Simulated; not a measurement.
## Al: 5 runs along one coordinate

System: Al (I4/mmm, 1 atom in the cell).
Method: DFT PBEsol, scalar-relativistic, plane waves, PAW, no spin polarisation.

The 5 runs differ only in the geometry, by a strain of the cell at fixed fractional positions. Against run 3, the strain is εxx = η and εyy = η. The structure derives from a Materials Project entry.

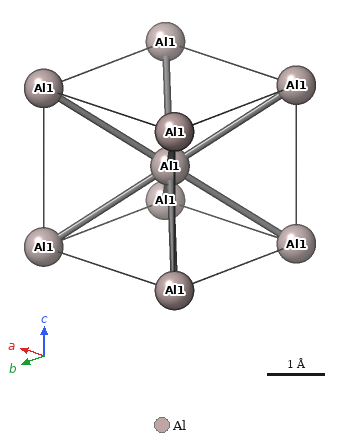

Figure 1. The structure of run 3 (ball-and-stick view of the cell 2 times as large as that of the calculation, set on its symmetry axes, seen at an oblique angle; atoms are numbered from 1 in the order of the input). An atom can appear more than once, as a periodic image.

### Input of run 3
```yaml
crystal:
  lattice:
    - [-1.59121869, 1.59121869, 1.5116577555]
    - [1.59121869, -1.59121869, 1.5116577555]
    - [1.59121869, 1.59121869, -1.5116577555]
  atoms:
    - { symbol: Al, position: [0.0, 0.0, 0.0] }
basis:
  ecutwfc: 420
kpoints:
  mp_grid: { grid: [20, 20, 20] }
hamiltonian:
  xc: pbesol
scf:
  occupations: { method: gaussian, width: 0.15 }
output:
  forces: true
  stress: true
  eigenvalues: true
```

Command:
```bash
dft run input.yaml --threads 1 --pin off --max-ram 2560MiB --backend cpu --events-out ev --progress --plain --runs-dir out
```

Run 4 differs from it as follows:
```diff
-    - [-1.59121869, 1.59121869, 1.5116577555]
-    - [1.59121869, -1.59121869, 1.5116577555]
-    - [1.59121869, 1.59121869, -1.5116577555]
+    - [-1.6309991572, 1.6309991572, 1.5116577555]
+    - [1.6309991572, -1.6309991572, 1.5116577555]
+    - [1.6309991572, 1.6309991572, -1.5116577555]
```

### Results, with one run withheld

```csv
run,strain parameter η (%),"free energy per atom, from the lowest run given (meV)",pressure (GPa)
1,−5.0000,153.76,19.63
2,−2.5000,78.76,12.58
3,0.0000,30.72,6.86
4,2.5000,?,?
5,5.0000,0.00,−1.34
```

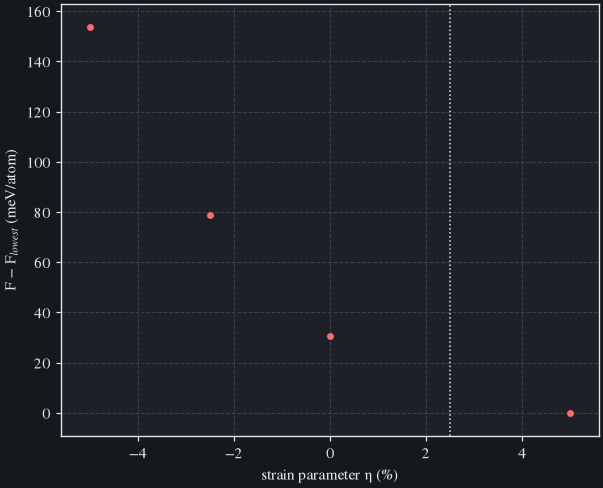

Figure 2. Free energy per atom of the runs given; the dotted line marks run 4.

Fit the runs given and predict run 4.

A quadratic polynomial in the coordinate, fitted to the 4 runs given, misses them by at most 1.13 meV per atom. With x = η + 0.6250, it reads F = 40.18 − 17.663 x + 1.8746 x² (meV per atom). At run 4 it gives 3.29 meV per atom, and the run itself gives 5.90. The fit has its minimum at η = 4.0861 %. The fit misses that run by 2.61 meV per atom.

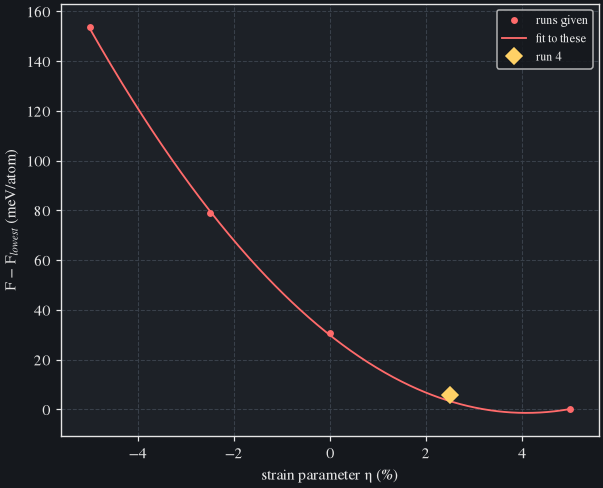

Figure 3. The fit and the withheld run.

### Output, shortened to warnings, some set-up lines, iterations and results (run 4)
```
Basis set: ecut = 420 eV, 313 PW (Γ), exchange–correlation on 40×40×40 points (8 copies of the dense FFT grid, shifted against one another)
Symmetry: 16 space group operations
k-points: 641 of 8000
Initial density: superposition of atomic densities (neutral atoms: chi_scale 0, normalization atom), corrected by the library's trained network
[...]
SCF iter   1: F=—  HF=-524.455242 eV  |F-HF|=—  |Δ(HF+E_count)|=         —  Δρ=5.19e-4  dr2=1.86e-5  ethr=1.77e-3  ⟨swp⟩=4.6  Hψ=33016  notcnv=0
SCF iter   2: F=—  HF=-524.455244 eV  |F-HF|=—  |Δ(HF+E_count)|=   2.02e-6  Δρ=2.56e-4  dr2=4.03e-6  ethr=6.20e-7  ⟨swp⟩=1.9  Hψ=9750  notcnv=0
SCF iter   3: F=-524.455245 eV  HF=-524.455245 eV  |F-HF|=3.73e-9  |Δ(HF+E_count)|=   6.10e-7  Δρ=1.42e-5  dr2=2.34e-8  ethr=1.34e-7  ⟨swp⟩=2.0  Hψ=4547  notcnv=0
SCF iter   4: F=-524.455245 eV  HF=-524.455245 eV  |F-HF|=2.55e-11  |Δ(HF+E_count)|=   2.83e-9  Δρ=1.55e-6  dr2=1.62e-10  ethr=7.80e-10  ⟨swp⟩=1.2  Hψ=3755  notcnv=0
SCF iter   5: F=-524.455245 eV  HF=-524.455245 eV  |F-HF|=4.09e-12  |Δ(HF+E_count)|=  3.31e-11  Δρ=1.93e-7  dr2=4.63e-12  ethr=5.38e-12  ⟨swp⟩=2.0  Hψ=4530  notcnv=0
SCF iter   6: F=-524.455245 eV  HF=-524.455245 eV  |F-HF|=1.14e-13  |Δ(HF+E_count)|=  3.75e-12  Δρ=1.05e-8  dr2=1.65e-14  ethr=1.00e-12  ⟨swp⟩=2.0  Hψ=12563  notcnv=0
SCF 1 converged in 6 iterations: F = -524.455245 eV  dr2 = 1.65e-14
SCF converged after 6 iterations
Free energy (F): -524.455245 eV
Harris-Foulkes:  -524.455245 eV  (|F-HF|=1.14e-13)
Internal energy: -524.450685 eV  (E = F + TS)
E sigma→0 (E₀):  -524.452965 eV
Entropy (-TS):   -0.004560 eV (-4.560 meV/atom)
Fermi energy:    8.142272 eV
--- Per-component energies (eV) ---
  E_band       = 11.048028
  E_kinetic    = 23.160968
  E_local      = 10.167790  (includes V_loc(G=0)·N_el)
  E_nonlocal   = 10.585685
  E_hartree    = 0.075852
  E_xc         = -39.567906
  E_vxc        = -29.355623  (∫ρ·V_xc dr)
  E_paw        = -454.756931  (= ΣΔE_a)
  E_vpaw       = -3.662493  (= ΣTr[D̂ρ^β])
  E_aug_tail   = -0.000002  (compensation charges beyond the density's cutoff)
  E_ewald      = -74.135279
  E_core_change = 0.019139  (= ΣΔE_core)
  E_smearing   = -0.004560  (= −TS)
  E_closure    = 0.000000  (closes the sum)
  Σ components = -524.455245   (vs F -524.455245, Δ=0.00e0)
--- Forces (eV/Å), atoms counted from 1 ---
  atom   1  Al    -0.00000000    -0.00000000     0.00000000
  max |Σ_I F_I| component: 3.08e-33 eV/Å
--- Stress (GPa, compression-positive) ---
        2.932963      -0.000000      -0.000000
       -0.000000       2.932963      -0.000000
        0.000000       0.000000       1.009285
  P = ⅓ Tr σ = 2.2917 GPa (22.917 kbar)
```

Cost: 5 timed runs behind this (PBEsol single point) took 3.7 to 9.6 s of wall time each (median 7.5 s), on one thread of Intel Xeon at 2.5 GHz (Skylake/Cascade Lake). The hosts were shared, and the program was a development build.
